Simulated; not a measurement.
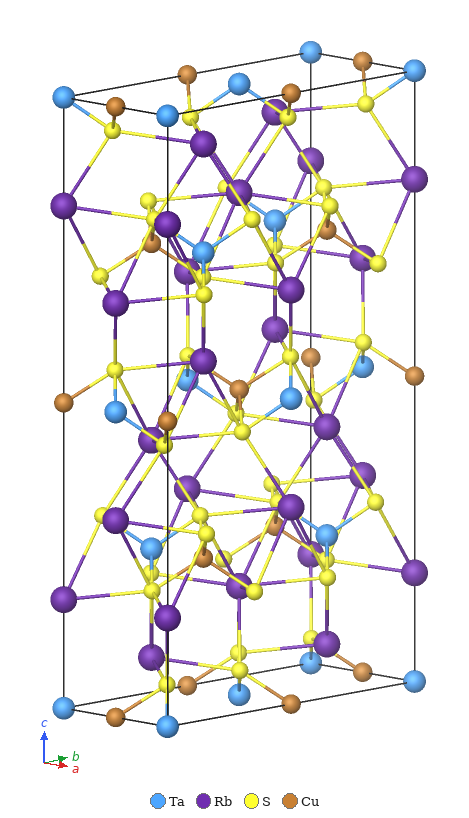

We look at a ball-and-stick model of the crystal from a general direction. The parallelepiped is the conventional unit cell.

Rb$_{2}$TaCuS$_{4}$, space group Fddd (No. 70), a = 5.56 Å, b = 13.42 Å, c = 23.69 Å, α = 90.00°, β = 90.00°, γ = 90.00°.

Calculation details: unnamed code, DFT, PAW plane waves, r2SCAN; E_cut = 500 eV, k-points about 0.25 Å⁻¹ apart, Gaussian smearing of 0.046 eV, no spin polarisation.

How large a gap does the method give, if there is one?

A semiconductor at this level, with a gap of 2.71 eV on the k-mesh (the true edges may lie between mesh points, so the gap can be somewhat smaller).

What pressure does the calculation give for this cell?

The computed pressure is 1.4 GPa (compressed: it would expand).

The picture shows a structure as deposited in the Crystallography Open Database, scaled to 97.9 % of the listed volume; the geometry isn't optimised. It was the input of a calculation with the program.

Cost: the run behind this (16 atoms in its input) needed 8 min (wall time) on one thread (processor not recorded). The program was a development build.
